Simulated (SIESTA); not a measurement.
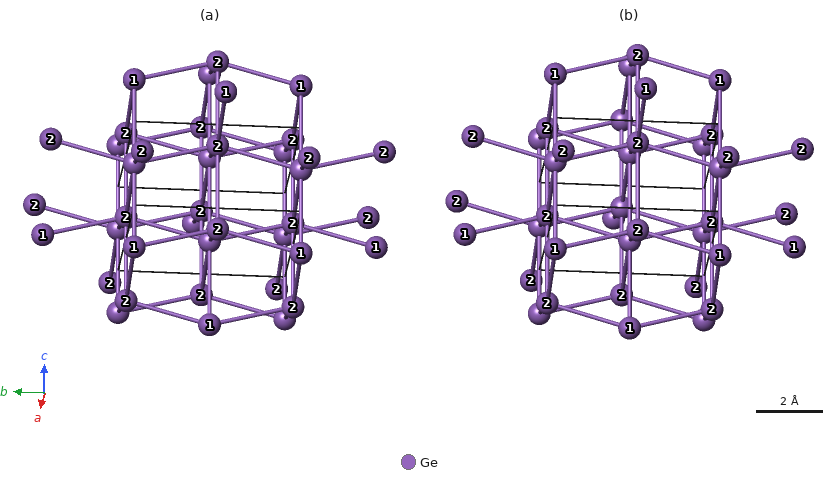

The structure of crystalline Ge (set up in I4_1/amd) before (left) and after (right) a relaxation, at one scale.

A ball-and-stick model of the conventional cell (2 times the calculation's cell), seen from a free direction. Lengths and directions refer to the drawn axes.

The run lets cell and atoms move.

All numbers below come from SIESTA, Kohn-Sham DFT of a periodic cell, PBEsol, PseudoDojo 0.4 standard, converted to PSML.

The input:
```
SystemName                      Ge
SystemLabel                     Ge
NumberOfSpecies                 1
NumberOfAtoms                   2
%block ChemicalSpeciesLabel
  1  32 Ge
%endblock ChemicalSpeciesLabel

LatticeConstant                 1.0 Ang
%block LatticeVectors
    -2.5744897190     2.5744897190     1.3974126432
     2.5744897190    -2.5744897190     1.3974126432
     2.5744897190     2.5744897190    -1.3974126432
%endblock LatticeVectors
AtomicCoordinatesFormat         Fractional
%block AtomicCoordinatesAndAtomicSpecies
     0.5000000000     0.5000000000     0.0000000000  1  Ge
     0.2500000000     0.7500000000     0.5000000000  1  Ge
%endblock AtomicCoordinatesAndAtomicSpecies

%block kgrid.MonkhorstPack
    8   0   0  0.0
    0   8   0  0.0
    0   0   8  0.0
%endblock kgrid.MonkhorstPack
XC.Functional                   GGA
XC.Authors                      PBEsol
PAO.BasisSize                   DZP
PAO.EnergyShift                 0.003 Ry
Mesh.Cutoff                     1200 Ry
OccupationFunction              FD
ElectronicTemperature           0.05 eV
MaxSCFIterations                120
SCF.MustConverge                false
SCF.Mixer.Method                Pulay
SCF.Mixer.Weight                0.25
SCF.Mixer.History               8
SCF.DM.Tolerance                5.0e-05
SCF.H.Tolerance                 1.0e-03 eV
WriteForces                     true
Charge.Mulliken                 end
MD.TypeOfRun                    Broyden
MD.Steps                        40
MD.MaxForceTol                  0.01 eV/Ang
MD.MaxDispl                     0.1 Ang
WriteCoorStep                   true
AtomCoorFormatOut               Fractional
MD.VariableCell                 true
MD.MaxStressTol                 0.05 GPa
%block PAO.Basis
  Ge 4
  n=4 0 2
    5.960 0.000
  n=4 1 2
    8.130 0.000
  n=3 2 2
    3.189 0.000
  n=4 2 1
    8.130
%endblock PAO.Basis
```

Launched with:
```bash
siesta < Ge.fdf > Ge.out 2>&1
```

Q: Summarise the run.

A: The run was cut off at its time limit before it had confirmed the relaxation, so the last structure need not be the relaxed one. No atom moves by more than 0.005 Å relative to the cell. Cell: a = b 5.149 → 5.084 Å (−1.3 %), c 2.795 → 2.919 Å (+4.5 %). Volume +1.8 %. Near-neighbour distances that change, for instance: Ge1–Ge1 2.795 → 2.919 Å, Ge1–Ge2 2.668 → 2.645 Å. The space group stays I4_1/amd (No. 141). The energy falls by 10.1 meV per atom in 8 geometry steps. The pressure goes from 1.15 to −0.02 GPa. Cost: 28 min on 1 thread of Arm Neoverse V1 (shared host), peak memory 1.1 GiB.
